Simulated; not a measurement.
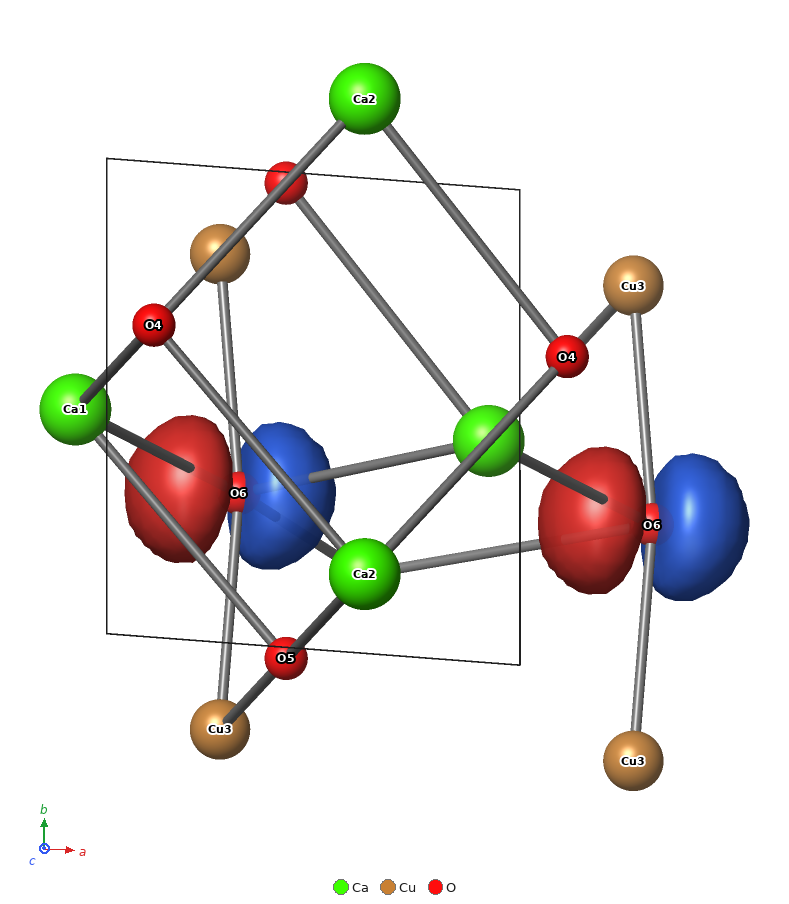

Ca₂CuO₃: one atom of the 6-atom cell (and its periodic copies) was moved a little. Density after less density before, blue at +0.5 and red at −0.5 e/Å³, seen along the c axis; cell a = 3.26 Å, b = 3.78 Å, c = 6.61 Å, α = 106.61°, β = 104.27°, γ = 90.00°. The lobes lie largely inside the PAW sphere, where the density is a smoothed one.

Space group Immm; the calculation finds a residual pressure of about 3 GPa at this fixed cell; spin-polarised. Net moment 0.2 μB in the 6-atom cell of the calculation; other magnetic orders weren't tried. Effective Hubbard U: 4.0 eV on Cu d. Not relaxed before the move (largest force component 0.3 eV/Å).

Theory: DFT PBE+U, scalar-relativistic, plane waves, PAW.

Which atom moved, and which way?

O6 moved towards the blue lobe, to the right in the picture. In the run the shift was 0.15 Å along [1 0 0] in the axes of the cell drawn.

How much does the computed force on the atom change?

The force on it changes by 0.47 eV/Å along the move, against it: a stiffness of about 3.1 eV/Å² for this sublattice shift.

Run times: of two timed runs behind this (inputs of 6 atoms), the shorter needed 85 s of wall time and the longer 2.2 min, on 2 threads of Arm Neoverse N1. Launch command: `dft run input.yaml --threads 2 --pin off --max-ram 4096MiB --backend cpu --events-out ev --progress --plain --runs-dir out`. The hosts were shared with other jobs. The program was a development build.
